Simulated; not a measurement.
Take the following structure.

```yaml
crystal:
  lattice:
    - [3.56337, 0.00000, 0.00000]
    - [0.00000, 3.56337, 0.00000]
    - [0.00000, 0.00000, 3.56337]
  atoms:
    - { symbol: Cu, position: [0.00000, 0.00000, 0.00000] }
    - { symbol: Cu, position: [0.00000, 0.50000, 0.50000] }
    - { symbol: Cu, position: [0.50000, 0.00000, 0.50000] }
    - { symbol: Cu, position: [0.50000, 0.50000, 0.00000] }
```

Question: Summarise the structure in words.

Answer: The element is copper. It belongs to space group Fm-3m (No. 225) and has a face-centred cubic lattice. Among the common structure types it is face-centred cubic (Cu type). The cell holds four atoms. Around each Cu lie twelve Cu in a cuboctahedral arrangement at 2.52 Å. The bonds build a three-dimensional framework.

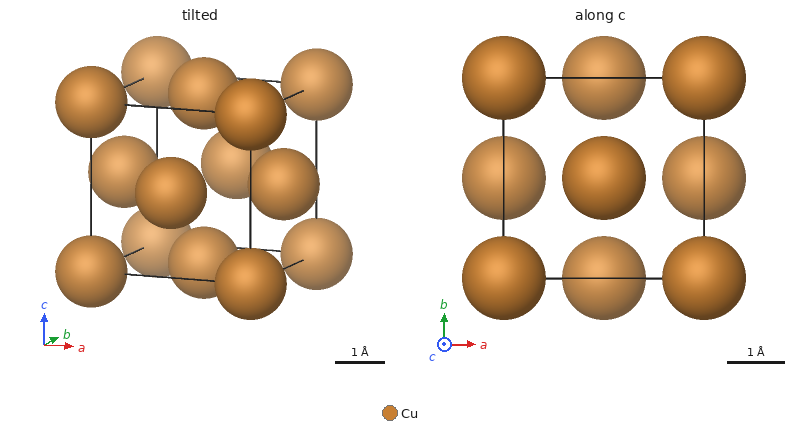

We look at a spheres-only model of the crystal slightly off an axis and along the c axis. The edges of the conventional unit cell are marked.

Its origin is a structure as deposited in the Crystallography Open Database. Earlier steps of the study may have refined or changed the cell and positions. A calculation with the program used it as input.

The PBEsol single point behind this (2 atoms in its input) needed 2 min of wall time on 2 threads of Intel Xeon Platinum 8259CL (Skylake/Cascade Lake), with a peak memory of 2.8 GiB. The host was shared, so the time is rough. The program was a development build.
